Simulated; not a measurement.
# What a change does: single-point calculation on CaO₂

System: CaO₂ (3 atoms in the cell).
Method of run 1: Kohn-Sham DFT of a periodic cell, PBE, built-in PAW, no spin polarisation.

The structure derives from a Materials Project entry. Text and figures count atoms from 1; the logs count them from 0 in places.

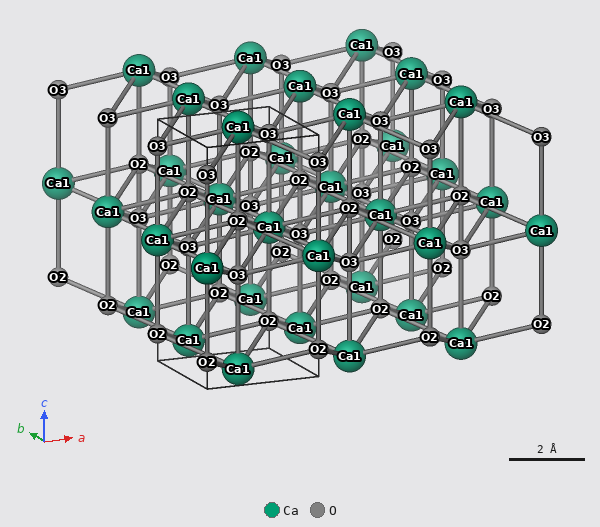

Fig. 1: The structure as given in the input (ball-and-stick view of the cell 2 times as large as that of the calculation, set on its symmetry axes, repeated 3 × 3 × 1, seen slightly off an axis; atoms are numbered from 1 in the order of the input).

Input, run 1:
```yaml
crystal:
  lattice:
    - [-1.6401221511, 1.6401221511, 3.35756846]
    - [1.6401221511, -1.6401221511, 3.35756846]
    - [1.6401221511, 1.6401221511, -3.35756846]
  atoms:
    - { symbol: Ca, position: [0.5, 0.5, 0.0] }
    - { symbol: O, position: [0.11204902, 0.11204902, 0.0] }
    - { symbol: O, position: [0.88795098, 0.88795098, 0.0] }
hamiltonian:
  xc: pbe
  pseudopotentials: { kind: paw }
kpoints:
  mp_grid: { grid: [11, 11, 11] }
scf:
  occupations: { method: fermi_dirac, width: 0.05 }
output:
  forces: true
  stress: true
  eigenvalues: true
```

Command:
```bash
dft run input.yaml --threads 2 --pin off --max-ram 5120MiB --backend cpu --events-out ev --progress --plain --runs-dir out
```

Hardware: 2 threads of Arm Neoverse V1, 24 GiB of memory available, shared host.

Output, shortened to warnings, some set-up lines, iterations and results (run 1):
```
Basis set: ecut = 420 eV, 719 PW (Γ), exchange–correlation on 60×60×60 points (8 copies of the dense FFT grid, shifted against one another)
Symmetry: 16 space group operations
k-points: 126 of 1331
Initial density: superposition of atomic densities (neutral atoms: chi_scale 0, normalization atom), corrected by the library's trained network
[...]
SCF iter   1: F=—  HF=-2952.394614 eV  |F-HF|=—  |Δ(HF+E_count)|=         —  Δρ=4.95e-3  dr2=3.86e-3  ethr=1.77e-3  ⟨swp⟩=6.3  Hψ=12233  notcnv=0
SCF iter   2: F=—  HF=-2952.395390 eV  |F-HF|=—  |Δ(HF+E_count)|=   7.76e-4  Δρ=2.30e-3  dr2=7.75e-4  ethr=1.75e-5  ⟨swp⟩=2.3  Hψ=3956  notcnv=0
SCF iter   3: F=—  HF=-2952.395763 eV  |F-HF|=—  |Δ(HF+E_count)|=   3.74e-4  Δρ=9.12e-4  dr2=1.17e-4  ethr=3.52e-6  ⟨swp⟩=2.0  Hψ=2547  notcnv=0
SCF iter   4: F=—  HF=-2952.395874 eV  |F-HF|=—  |Δ(HF+E_count)|=   1.11e-4  Δρ=1.54e-4  dr2=6.86e-6  ethr=5.34e-7  ⟨swp⟩=2.7  Hψ=3364  notcnv=0
SCF iter   5: F=—  HF=-2952.395908 eV  |F-HF|=—  |Δ(HF+E_count)|=   3.43e-5  Δρ=1.57e-5  dr2=4.75e-8  ethr=3.12e-8  ⟨swp⟩=2.0  Hψ=3007  notcnv=0
SCF iter   6: F=-2952.395908 eV  HF=-2952.395908 eV  |F-HF|=4.01e-9  |Δ(HF+E_count)|=   6.59e-8  Δρ=4.83e-6  dr2=5.72e-9  ethr=2.16e-10  ⟨swp⟩=2.1  Hψ=6965  notcnv=0
SCF 1 converged in 6 iterations: F = -2952.395908 eV  dr2 = 5.72e-9
SCF converged after 6 iterations
Free energy (F): -2952.395908 eV
Harris-Foulkes:  -2952.395908 eV  (|F-HF|=4.01e-9)
Internal energy: -2952.395908 eV  (E = F + TS)
E sigma→0 (E₀):  -2952.395908 eV
Fermi energy:    9.459183 eV
--- Per-component energies (eV) ---
  E_band       = -126.348548
  E_kinetic    = 628.828751
  E_local      = -1261.540360  (includes V_loc(G=0)·N_el)
  E_nonlocal   = 159.862570
  E_hartree    = 421.117061
  E_xc         = -286.073465
  E_vxc        = -361.138910  (∫ρ·V_xc dr)
  E_paw        = -1173.390655  (= ΣΔE_a)
  E_vpaw       = -134.601361  (= ΣTr[D̂ρ^β])
  E_aug_tail   = 0.004810  (compensation charges beyond the density's cutoff)
  E_ewald      = -1441.204620
  E_smearing   = -0.000000  (= −TS)
  E_closure    = -0.000000  (closes the sum)
  Σ components = -2952.395908   (vs F -2952.395908, Δ=0.00e0)
--- Forces (eV/Å), atoms counted from 1 ---
  atom   1  Ca     0.00000000     0.00000000     0.00000000
  atom   2  O      0.00000000     0.00000000    -0.07120830
  atom   3  O     -0.00000000    -0.00000000     0.07120830
  max |Σ_I F_I| component: 6.94e-18 eV/Å
--- Stress (GPa, compression-positive) ---
        2.283032      -0.000000      -0.000000
       -0.000000       2.283032       0.000000
       -0.000000       0.000000       3.207909
  P = ⅓ Tr σ = 2.5913 GPa (25.913 kbar)
```

For run 2 the input was changed thus:
```diff
-    - [-1.6401221511, 1.6401221511, 3.35756846]
-    - [1.6401221511, -1.6401221511, 3.35756846]
-    - [1.6401221511, 1.6401221511, -3.35756846]
+    - [-1.6066408758, 1.6066408758, 3.2890274225]
+    - [1.6066408758, -1.6066408758, 3.2890274225]
+    - [1.6066408758, 1.6066408758, -3.2890274225]
```

What does this change do to the results?

With the same functional and potentials, run 2 lies 28.7 meV per atom higher. The gap on the mesh goes from 2.93 to 3.07 eV. The pressure goes from 2.59 to 10.54 GPa. The largest force goes from 0.071 to 0.565 eV/Å. The volume per atom goes from 12.04 to 11.32 Å³. The cell is scaled evenly with the atoms at fixed fractional positions, so −ΔP/Δ ln V estimates the bulk modulus midway between the two volumes: about 130 GPa. The number of SCF iterations is the same. The plane waves at Γ go from 719 to 679.

Output, shortened to warnings, some set-up lines, iterations and results (run 2):
```
Basis set: ecut = 420 eV, 679 PW (Γ), exchange–correlation on 54×54×54 points (8 copies of the dense FFT grid, shifted against one another)
Symmetry: 16 space group operations
k-points: 126 of 1331
Initial density: superposition of atomic densities (neutral atoms: chi_scale 0, normalization atom), corrected by the library's trained network
[...]
SCF iter   1: F=—  HF=-2952.308650 eV  |F-HF|=—  |Δ(HF+E_count)|=         —  Δρ=5.55e-3  dr2=3.70e-3  ethr=1.77e-3  ⟨swp⟩=6.4  Hψ=12406  notcnv=0
SCF iter   2: F=—  HF=-2952.309276 eV  |F-HF|=—  |Δ(HF+E_count)|=   6.26e-4  Δρ=2.60e-3  dr2=7.76e-4  ethr=1.68e-5  ⟨swp⟩=2.3  Hψ=3859  notcnv=0
SCF iter   3: F=—  HF=-2952.309646 eV  |F-HF|=—  |Δ(HF+E_count)|=   3.70e-4  Δρ=9.67e-4  dr2=1.39e-4  ethr=3.53e-6  ⟨swp⟩=2.2  Hψ=2733  notcnv=0
SCF iter   4: F=—  HF=-2952.309695 eV  |F-HF|=—  |Δ(HF+E_count)|=   4.96e-5  Δρ=1.76e-4  dr2=7.85e-6  ethr=6.30e-7  ⟨swp⟩=2.2  Hψ=2701  notcnv=0
SCF iter   5: F=—  HF=-2952.309839 eV  |F-HF|=—  |Δ(HF+E_count)|=   1.44e-4  Δρ=2.18e-5  dr2=8.32e-8  ethr=4.55e-10  ⟨swp⟩=4.3  Hψ=9769  notcnv=0
SCF iter   6: F=-2952.309839 eV  HF=-2952.309839 eV  |F-HF|=5.39e-9  |Δ(HF+E_count)|=   5.72e-8  Δρ=6.61e-6  dr2=1.03e-8  ethr=3.78e-10  ⟨swp⟩=2.0  Hψ=6733  notcnv=0
SCF 1 converged in 6 iterations: F = -2952.309839 eV  dr2 = 1.03e-8
SCF converged after 6 iterations
Free energy (F): -2952.309839 eV
Harris-Foulkes:  -2952.309839 eV  (|F-HF|=5.39e-9)
Internal energy: -2952.309839 eV  (E = F + TS)
E sigma→0 (E₀):  -2952.309839 eV
Fermi energy:    10.354252 eV
--- Per-component energies (eV) ---
  E_band       = -110.539669
  E_kinetic    = 632.083153
  E_local      = -1219.858807  (includes V_loc(G=0)·N_el)
  E_nonlocal   = 160.206819
  E_hartree    = 407.189176
  E_xc         = -286.873470
  E_vxc        = -362.255415  (∫ρ·V_xc dr)
  E_paw        = -1173.823221  (= ΣΔE_a)
  E_vpaw       = -135.100950  (= ΣTr[D̂ρ^β])
  E_aug_tail   = 0.004830  (compensation charges beyond the density's cutoff)
  E_ewald      = -1471.238319
  E_smearing   = -0.000000  (= −TS)
  E_closure    = -0.000000  (closes the sum)
  Σ components = -2952.309839   (vs F -2952.309839, Δ=0.00e0)
--- Forces (eV/Å), atoms counted from 1 ---
  atom   1  Ca     0.00000000     0.00000000     0.00000000
  atom   2  O     -0.00000000     0.00000000     0.56457350
  atom   3  O      0.00000000    -0.00000000    -0.56457350
  max |Σ_I F_I| component: 1.11e-16 eV/Å
--- Stress (GPa, compression-positive) ---
       10.197533      -0.000000      -0.000000
       -0.000000      10.197533      -0.000000
       -0.000000       0.000000      11.210466
  P = ⅓ Tr σ = 10.5352 GPa (105.352 kbar)
```

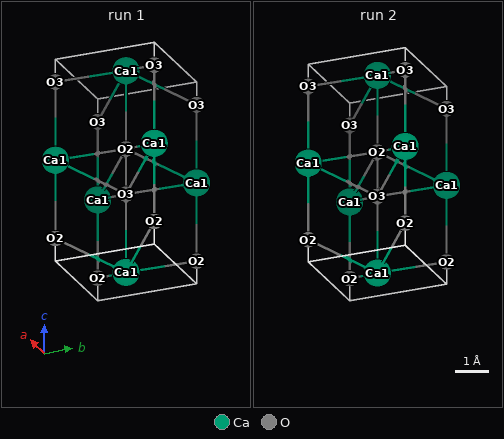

Fig. 2: The two input geometries at one scale (ball-and-stick view of the cell 2 times as large as that of the calculation, set on its symmetry axes, seen at an oblique angle). No atom moves by more than 0.005 Å relative to the cell. The drawn cell changes as follows: a = b 3.280 → 3.213 Å (−2.0 %), c 6.715 → 6.578 Å (−2.0 %); the volume changes by −6.0 %. Among the contacts that change: Ca1–O2 2.605 → 2.552 Å, O2–O3 1.505 → 1.474 Å.

The two runs side by side:

```tsv
quantity	run 1	run 2
outcome	converged	converged
free energy per atom (eV)	−984.1320	−984.1033
gap on the mesh (eV)	2.93	3.07
pressure (GPa)	2.59	10.54
volume per atom (Å³)	12.04	11.32
largest force (eV/Å)	0.071	0.565
SCF iterations	6	6
irreducible k-points	126	126
plane waves at Γ	719	679
wall time (shared host)	1.9 s	2.5 s
```

For run 2: The cell is under a pressure of 10.5 GPa at this level, so it is not at its volume of zero pressure.
